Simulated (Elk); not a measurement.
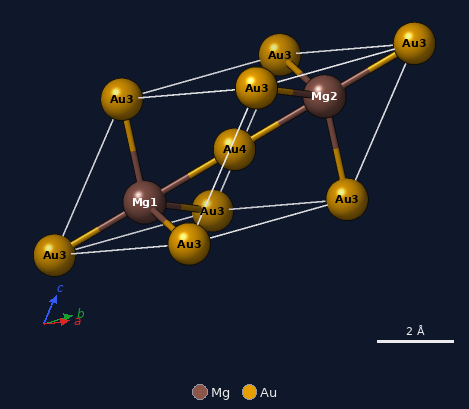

**Figure 1.** The input geometry (ball-and-stick view of the cell of the calculation, seen at an oblique angle; atoms are numbered from 1 in the order of the input). An atom can appear more than once, as a periodic image. Near neighbours in the periodic cell (some may lie outside the picture): Mg has 8 Au at 2.82 Å; Au has 8 Mg at 2.82 Å.

## Run report: MgAu, density-of-states calculation (part 1 of 2)

MgAu (Pm-3m, 4 atoms in the cell), computed with DFT, LDA (Perdew-Wang), all-electron APW+lo, core hole, Dirac cores, scalar-relativistic bands, no spin polarisation (Elk 11.2.3 (patched build)).

The structure derives from an entry of the Crystallography Open Database. It belongs to a series of runs on one base structure; here: hole of 1 electron in 4f5/2 of atom 3 (Au).

Standard output:
```
┌─────────────────────────────────┐
│ Elk code version 11.2.3 started │
└─────────────────────────────────┘

┌──────────────────┐
│ Current task : 0 │
└──────────────────┘

Warning(gndstate): the lowest level lies among the core levels :   -2.509034863      -2.604718576
 is it the species file's wish, or a core state in the basis a second time?

Warning(gndstate): core states of species 3 leak from the muffin-tin :   0.1125331747E-03

┌───────────────────┐
│ Current task : 10 │
└───────────────────┘

Info(writedos):
 Total density of states written to TDOS.OUT

 Partial density of states written to PDOS_Sss_Aaaaa.OUT
 for all species and atoms

 Spin-quantisation axis :    0.000000000       0.000000000       1.000000000

 Eigenvalues of a random matrix symmetrised with the site
 symmetries in the Yₗₘ basis written to ELMIREP.OUT for all
 species and atoms. Degenerate eigenvalues correspond to
 irreducible representations of each site symmetry group

 Interstitial density of states written to IDOS.OUT

 Fermi energy is at zero in plots

 DOS units are states/Hartree/unit cell

┌──────────────────┐
│ Elk code stopped │
└──────────────────┘
```

INFO.OUT (set-up, first and last loops):
```
┌─────────────────────────┐
│ Elk code version 11.2.3 │
└─────────────────────────┘

All units are atomic (Hartree, Bohr, etc.)

┌─────────────────────────────────────────────────┐
│ Ground-state run starting from atomic densities │
└─────────────────────────────────────────────────┘

Lattice vectors :
   0.000000000       6.158617440       6.158617440
   6.158617440       0.000000000       6.158617440
   6.158617440       6.158617440       0.000000000

Reciprocal lattice vectors :
 -0.5101132980      0.5101132980      0.5101132980
  0.5101132980     -0.5101132980      0.5101132980
  0.5101132980      0.5101132980     -0.5101132980

Unit cell volume      :    467.1750903
Brillouin zone volume :   0.5309577043

Muffin-tin inner radius fraction :   0.1000000000E-01

Nuclei treated as point charges

Species : 1 (Mg)
 parameters loaded from : Mg.in
 name : magnesium
 nuclear charge    :   -12.00000000
 electronic charge :    12.00000000
 atomic mass :    44305.30466
 muffin-tin radius :    2.220000000
 number of radial points in muffin-tin :    597
 inner part over the whole radius :   0.9079997295E-02
 number on inner part of muffin-tin    :    417
 approximate nuclear radius :   0.5710277704E-04
 number of mesh points to nuclear radius :    192
 atomic positions (lattice), magnetic fields (Cartesian) :
  1 :   0.25000000  0.25000000  0.25000000    0.00000000  0.00000000  0.00000000
  2 :  -0.25000000 -0.25000000 -0.25000000    0.00000000  0.00000000  0.00000000

Species : 2 (Au_h1)
 parameters loaded from : Au_h1.in
 name : gold
 nuclear charge    :   -79.00000000
 electronic charge :    79.00000000
 atomic mass :    359048.0562
 muffin-tin radius :    2.830000000
 number of radial points in muffin-tin :   1049
 inner part over the whole radius :   0.9393169712E-02
 number on inner part of muffin-tin    :    757
 approximate nuclear radius :   0.1033733540E-03
 number of mesh points to nuclear radius :    410
 atomic positions (lattice), magnetic fields (Cartesian) :
  1 :   0.00000000  0.00000000  0.00000000    0.00000000  0.00000000  0.00000000

Species : 3 (Au)
 parameters loaded from : Au.in
 name : gold
 nuclear charge    :   -79.00000000
 electronic charge :    79.00000000
 atomic mass :    359048.0562
 muffin-tin radius :    2.830000000
 number of radial points in muffin-tin :   1049
 inner part over the whole radius :   0.9393169712E-02
 number on inner part of muffin-tin    :    757
 approximate nuclear radius :   0.1033733540E-03
 number of mesh points to nuclear radius :    410
 atomic positions (lattice), magnetic fields (Cartesian) :
  1 :   0.50000000  0.50000000  0.50000000    0.00000000  0.00000000  0.00000000

Total number of atoms per unit cell :    4
Total muffin-tin volume :    281.5389360
 ratio of muffin-tin to unit cell volume :   0.6026411550

Spin treatment :
 spin-unpolarised

Number of Bravais lattice symmetries :   48
Number of crystal symmetries         :   48
Crystal has inversion symmetry
Real symmetric eigensolver will be used

k-point grid :      7     7     7
k-point offset :    0.000000000       0.000000000       0.000000000
k-point set is reduced with full crystal symmetry group
Total number of k-points :       20

Muffin-tin radius times maximum |G+k| :    7.000000000
 using average radius
Maximum |G+k| for APW functions       :    2.772277228
Maximum (1/2)|G+k|²                   :    3.842760514
Maximum |G| for potential and density :    12.00000000
Constant for pseudocharge density :    8
 order of it for each species :   15  15  15
 order of it for pair densities of each species (exact exchange by exxq0 0: 15) :    6  12  12
Radial integration step length :    4

G-vector grid sizes :     35    35    35
Number of G-vectors :    13635

Maximum angular momentum used for
 APW functions            :    8
 outer part of muffin-tin :    6
 inner part of muffin-tin :    3

Total nuclear charge    :   -182.0000000
Total core charge       :    127.0000000
Total valence charge    :    55.00000000
Total excess charge     :    0.000000000
Total electronic charge :    182.0000000

Effective Wigner radius, rₛ :   0.8493888590

Number of empty states         :     40
Total number of valence states :     68
Total number of core states    :    128

Third-order local-orbitals added for an l without core states : T
Total number of local-orbitals :     90

Exchange-correlation functional :      3     0     0
 Perdew-Wang/Ceperley-Alder, Phys. Rev. B 45, 13244 (1992)
 gradient requirement :    0
 local density approximation (LDA)

Smearing type :    3
 Fermi-Dirac
Smearing width :   0.3000000000E-02
Effective electronic temperature (K) :    947.3250744

Mixing type :    3
 Broyden mixing, J. Phys. A: Math. Gen. 17, L317 (1984)

Kohn-Sham potential initialised from atomic data

┌──────────────────────────────┐
│ Self-consistent loop started │
└──────────────────────────────┘

┌─────────────────┐
│ Loop number : 1 │
└─────────────────┘

Energies :
 Fermi                       :     0.15234584486532
 sum of occupied eigenvalues :     -23680.628009417
 electron kinetic            :      44121.255262401
 core electron kinetic       :      43613.342336457
 Coulomb                     :     -81852.742874177
 Coulomb potential           :     -66845.896618465
 nuclear-nuclear             :     -3188.4778018003
 electron-nuclear            :     -90547.329181726
 Hartree                     :      11883.064109349
 Madelung                    :     -48429.794564944
 xc potential                :     -955.98665335287
 exchange                    :     -721.10911051585
 correlation                 :     -18.334176132559
 electron entropic           :    -0.11071450405238E-02
 total energy                :     -38470.932005569

Charges :
 core                        :    127.0000000
 valence                     :    55.00000000
 interstitial                :    4.313250025
 muffin-tins (core leakage)
  species : 1 (Mg)
   atom 1                    :    10.62294720     ( -0.3414422478E-06)
   atom 2                    :    10.62294720     ( -0.3414422478E-06)
  species : 2 (Au_h1)
   atom 1                    :    78.13956850     (  0.7815756863E-04)
  species : 3 (Au)
   atom 1                    :    78.30128707     (  0.1272412438E-03)
 total in muffin-tins        :    177.6867500
 total calculated charge     :    181.9993954
 total charge                :    182.0000000
 error                       :   0.6046449221E-03

┌─────────────────┐
│ Loop number : 2 │
└─────────────────┘

Energies :
 Fermi                       :     0.15307539155052
 sum of occupied eigenvalues :     -23680.849483670
 electron kinetic            :      44122.300922524
 core electron kinetic       :      43614.443150775
 Coulomb                     :     -81853.214884075
 Coulomb potential           :     -66845.372109312
 nuclear-nuclear             :     -3188.4778018003
 electron-nuclear            :     -90548.805468019
 Hartree                     :      11884.068385744
 Madelung                    :     -48430.528829419
 xc potential                :     -957.77829688198
 exchange                    :     -721.13277066808
 correlation                 :     -18.334798794420
 electron entropic           :    -0.11032437906238E-02
 total energy                :     -38470.382634258

Charges :
 core                        :    127.0000000
 valence                     :    55.00000000
 interstitial                :    4.304338074
 muffin-tins (core leakage)
  species : 1 (Mg)
   atom 1                    :    10.62136814     ( -0.3414422491E-06)
   atom 2                    :    10.62136814     ( -0.3414422491E-06)
  species : 2 (Au_h1)
   atom 1                    :    78.14250199     (  0.7796994003E-04)
  species : 3 (Au)
   atom 1                    :    78.31042366     (  0.1268023604E-03)
 total in muffin-tins        :    177.6956619
 total calculated charge     :    181.9993972
 total charge                :    182.0000000
 error                       :   0.6027947635E-03

RMS change in Kohn-Sham potential (target) :   0.1512188716     (  0.1000000000E-05)
Absolute change in total energy (target)   :   0.5493713111     (  0.1000000000E-04)

[... loops left out ...]

┌──────────────────┐
│ Loop number : 17 │
└──────────────────┘

Energies :
 Fermi                       :     0.25884037298277
 sum of occupied eigenvalues :     -23673.442873938
 electron kinetic            :      44136.886498343
 core electron kinetic       :      43616.858059899
 Coulomb                     :     -81867.328542806
 Coulomb potential           :     -66827.807561662
 nuclear-nuclear             :     -3188.4778018003
 electron-nuclear            :     -90594.882462868
 Hartree                     :      11916.031721862
 Madelung                    :     -48453.424761975
 xc potential                :     -982.52181061884
 exchange                    :     -721.89179154820
 correlation                 :     -18.355672760944
 electron entropic           :    -0.98221452226012E-03
 total energy                :     -38470.690490987

Charges :
 core                        :    127.0000000
 valence                     :    55.00000000
 interstitial                :    4.023014662
 muffin-tins (core leakage)
  species : 1 (Mg)
   atom 1                    :    10.57994130     ( -0.3414422478E-06)
   atom 2                    :    10.57994130     ( -0.3414422478E-06)
  species : 2 (Au_h1)
   atom 1                    :    78.28883271     (  0.7086662777E-04)
  species : 3 (Au)
   atom 1                    :    78.52827002     (  0.1125331756E-03)
 total in muffin-tins        :    177.9769853
 total calculated charge     :    181.9994655
 total charge                :    182.0000000
 error                       :   0.5345184408E-03

RMS change in Kohn-Sham potential (target) :   0.1003925339E-07 (  0.1000000000E-05)
Absolute change in total energy (target)   :   0.4643217835E-05 (  0.1000000000E-04)

Convergence targets achieved

┌──────────────────┐
│ Loop number : 18 │
└──────────────────┘

Energies :
 Fermi                       :     0.25884037187431
 sum of occupied eigenvalues :     -23673.442874559
 electron kinetic            :      44136.886498045
 core electron kinetic       :      43616.858059162
 Coulomb                     :     -81867.328542865
 Coulomb potential           :     -66827.807561707
 nuclear-nuclear             :     -3188.4778018003
 electron-nuclear            :     -90594.882463030
 Hartree                     :      11916.031721965
 Madelung                    :     -48453.424762012
 xc potential                :     -982.52181089798
 exchange                    :     -721.89179154919
 correlation                 :     -18.355672760986
 electron entropic           :    -0.98221454433671E-03
 total energy                :     -38470.690491344

Charges :
 core                        :    127.0000000
 valence                     :    55.00000000
 interstitial                :    4.023014675
 muffin-tins (core leakage)
  species : 1 (Mg)
   atom 1                    :    10.57994131     ( -0.3414422469E-06)
   atom 2                    :    10.57994131     ( -0.3414422469E-06)
  species : 2 (Au_h1)
   atom 1                    :    78.28883270     (  0.7086662679E-04)
  species : 3 (Au)
   atom 1                    :    78.52827000     (  0.1125331747E-03)
 total in muffin-tins        :    177.9769853
 total calculated charge     :    181.9994655
 total charge                :    182.0000000
 error                       :   0.5345184395E-03

┌──────────────────────────────┐
│ Self-consistent loop stopped │
└──────────────────────────────┘

Warning : the lowest level lies among the core levels :   -2.509034863      -2.604718576

Warning : core states of species 3 leak from the muffin-tin :   0.1125331747E-03

Wrote STATE.OUT
```

The Elk run behind this (4 atoms in its input) needed 61 s of wall time on one thread of AMD EPYC 7R43 (Zen 3). Launch command: `OMP_NUM_THREADS=1 elk`. The host was shared with other jobs.
